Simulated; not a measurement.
# Calculations on GaIr

Part 1: Vibrations

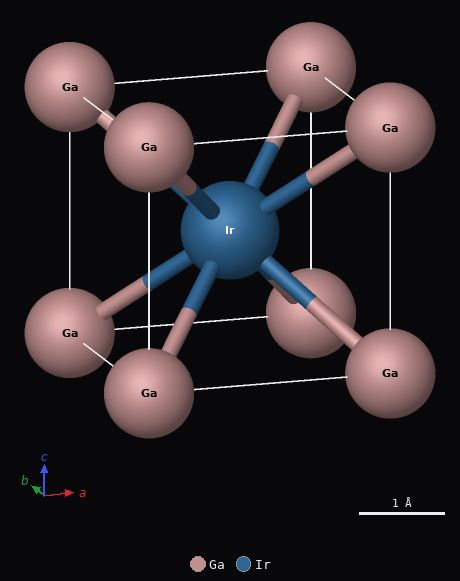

Normal modes of solid GaIr, space group Pm-3m (No. 221), at the zone centre. Style: ball-and-stick. Shown: the cell of the calculation, slightly off an axis.

Method: DFT PBEsol, scalar-relativistic, plane waves, PAW. (plane-wave cutoff 420 eV; k-point mesh 14 × 14 × 14; occupations fermi dirac; smearing width 0.15 eV; no spin polarisation)

The frequencies depend somewhat on the k-mesh and the smearing.

**Give the spectrum at this point.**

The calculation's cell holds 2 atoms, so there are 3 optical modes, in 1 level. The optical modes span T₁u. No level is unstable.

```csv
level,symmetry,frequency (cm⁻¹),activity
1,T₁u,179,infrared-active
```

The crystal is a metal, so free carriers screen the infrared response.

The displacement patterns (one member of each degenerate set):

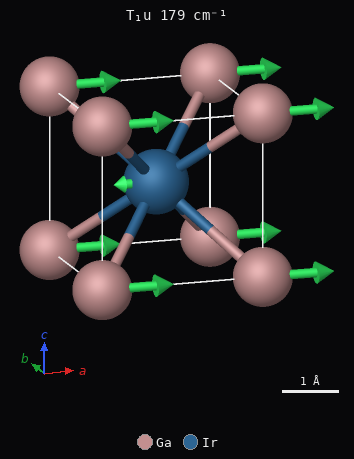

Part 2: Vibrations

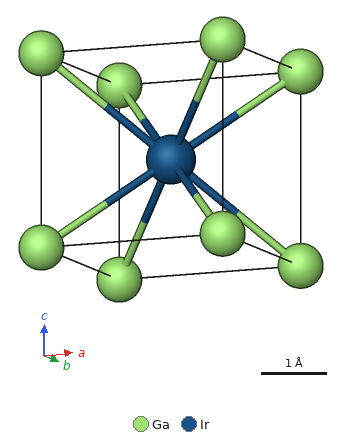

Normal modes of a crystal of GaIr at 1.02 times its rest volume, space group Pm-3m (No. 221), at the zone centre. A ball-and-stick model of the cell of the calculation, seen from a free direction.

Theory: DFT PBEsol, scalar-relativistic, plane waves, PAW. Set-up: plane-wave cutoff 420 eV; k-point mesh 14 × 14 × 14; occupations fermi dirac; smearing width 0.15 eV; no spin polarisation.

The frequencies depend somewhat on the k-mesh and the smearing.

**Give the spectrum at this point.**

The calculation's cell holds 2 atoms, so there are 3 optical modes, in 1 level. The optical modes span T₁u. No level is unstable.

| level | symmetry | frequency (cm⁻¹) | activity |
| --- | --- | --- | --- |
| 1 | T₁u | 168 | infrared-active |

The crystal is a metal, so free carriers screen the infrared response.

The displacement patterns (one member of each degenerate set):

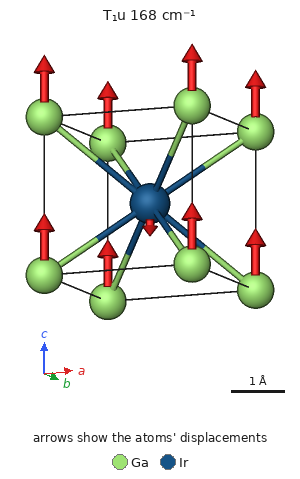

Part 3: Softest mode

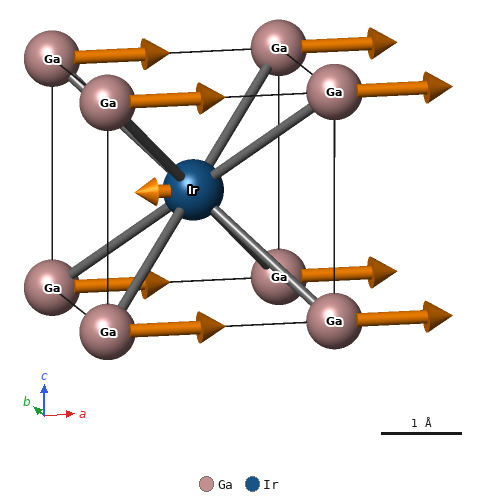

The lowest optical mode of a crystal of GaIr relaxed at 25 GPa, space group Pm-3m (No. 221), at the zone centre. The orange arrows give the relative displacements of the atoms. A ball-and-stick model of the cell of the calculation, seen slightly off an axis.

Computed with an electronic-structure code, DFT PBEsol, scalar-relativistic, plane waves, PAW. Settings: plane-wave cutoff 420 eV; k-point mesh 14 × 14 × 14; occupations fermi dirac; smearing width 0.15 eV; target pressure 25 GPa; no spin polarisation.

The frequencies depend somewhat on the k-mesh and the smearing.

Is this crystal at a minimum with respect to the drawn distortion?

Answer. Yes: this softest mode has a real frequency, and so have all others here. That speaks for this wave vector alone: the rest of the zone wasn't checked in this run. This is the T₁u mode (triply degenerate; one member of the set is drawn) at 223 cm⁻¹, the only optical level, infrared-active by symmetry. The Ga sublattice moves against the Ir sublattice, along a; the kinetic energy is shared as Ga 73 %, Ir 27 %. The crystal is a metal, so free carriers screen the infrared response.

Part 4: Softest mode

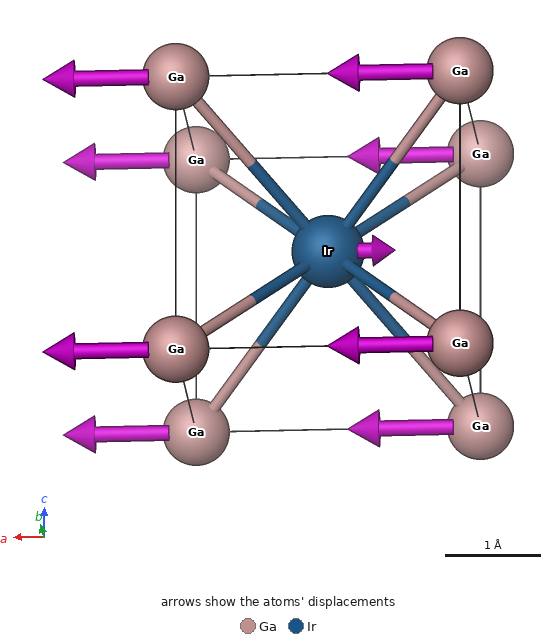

The lowest optical mode of a crystal of GaIr at 0.98 times its rest volume, space group Pm-3m (No. 221), at the zone centre. Displacements are drawn as purple arrows; their common scale and sign are arbitrary. Style: ball-and-stick. Shown: the cell of the calculation, from a free direction.

The calculation used an electronic-structure code, DFT PBEsol, scalar-relativistic, plane waves, PAW.

Input file:
```yaml
crystal:
  lattice:
    - [3.0001592962, 0.0, 0.0]
    - [0.0, 3.0001592962, 0.0]
    - [0.0, 0.0, 3.0001592962]
  atoms:
    - { symbol: Ga, position: [0.0, 0.0, 0.0] }
    - { symbol: Ir, position: [0.5, 0.5, 0.5] }
basis:
  ecutwfc: 420
kpoints:
  mp_grid: { grid: [14, 14, 14] }
hamiltonian:
  xc: pbesol
scf:
  occupations: { method: fermi_dirac, width: 0.15 }
output:
  eigenvalues: true
phonons:
  method: dfpt
  eigenvectors: true
```

Run as
```bash
dft run input.yaml --threads 1 --pin off --max-ram 3072MiB --backend cpu --events-out ev --progress --plain --runs-dir out
```

The frequencies depend somewhat on the k-mesh and the smearing.

Is this crystal at a minimum with respect to the drawn distortion?

Answer. Yes: this softest mode has a real frequency, and so have all others here. That speaks for this wave vector alone: the rest of the zone wasn't checked in this run. This is the T₁u mode (triply degenerate; one member of the set is drawn) at 189 cm⁻¹, the only optical level, infrared-active by symmetry. The Ga sublattice moves against the Ir sublattice, along a; the kinetic energy is shared as Ga 73 %, Ir 27 %. The crystal is a metal, so free carriers screen the infrared response.

Timing: 4 timed runs behind this (PBEsol phonon) took 28 to 39 s of wall time each, on one thread of Arm Neoverse V2. The hosts were shared, so the times are rough. The program was a development build.
